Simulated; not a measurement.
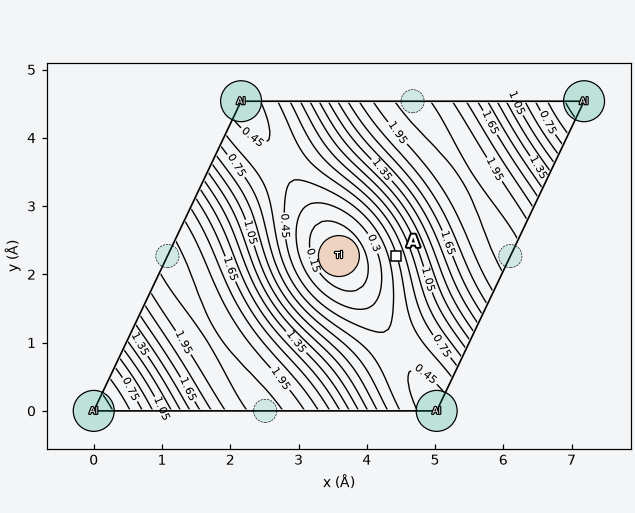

O on a TiAl₃(110) slab cut from the I4/mmm phase, its upper half relaxed before the scan (8 atoms of substrate and one adsorbate in a 1 × 1 cell). O is moved over the surface cell at a fixed height above a rigid substrate; the origin of the map has the adsorbate above Al8; the height is held at 2.20 Å. Places are given modulo a cell vector. The map is drawn in real space over the plane of the surface. Grid: 6 × 6 points; 13 points were computed and 23 follow by symmetry. Energies: eV, counted from the lowest grid point. The runs have no spin polarisation, so an open-shell adsorbate far from the surface lies too high. With one adsorbate in each 1 × 1 cell, its nearest image is 5.0 Å away, so neighbouring adsorbates interact. At a fixed height the lowest place need not be the adsorption site. All numbers below come from DFT PBE+D3(BJ), scalar-relativistic, plane waves, PAW. Settings: cutoff 420 eV, k-mesh 6×6×1, gaussian smearing 0.1 eV, no spin polarisation.

The picture shows contour lines labelled in eV, labelled circles for the atoms of the top layer and small ones for the second layer, the outline of one cell of the plane, the point A. Between grid points the surface is interpolated.

Which way does the force act at A, and how strong is it?

A, at (4/6, 3/6) of the cell vectors, is not a stationary point. The computed force is 1.3 eV/Å in the plane, pointing left in the picture (components −1.2 and −0.4 eV/Å).

PAW datasets: the set soft_1.

Time and hardware: a run of the calculation behind this (9 atoms in its input) took 6.5 min on one thread of Arm Neoverse V2. The command was `dft run input.yaml --threads 1 --pin off --max-ram 3072MiB --backend cpu --events-out ev --progress --plain --runs-dir out`. The host was shared, and the program was a development build.
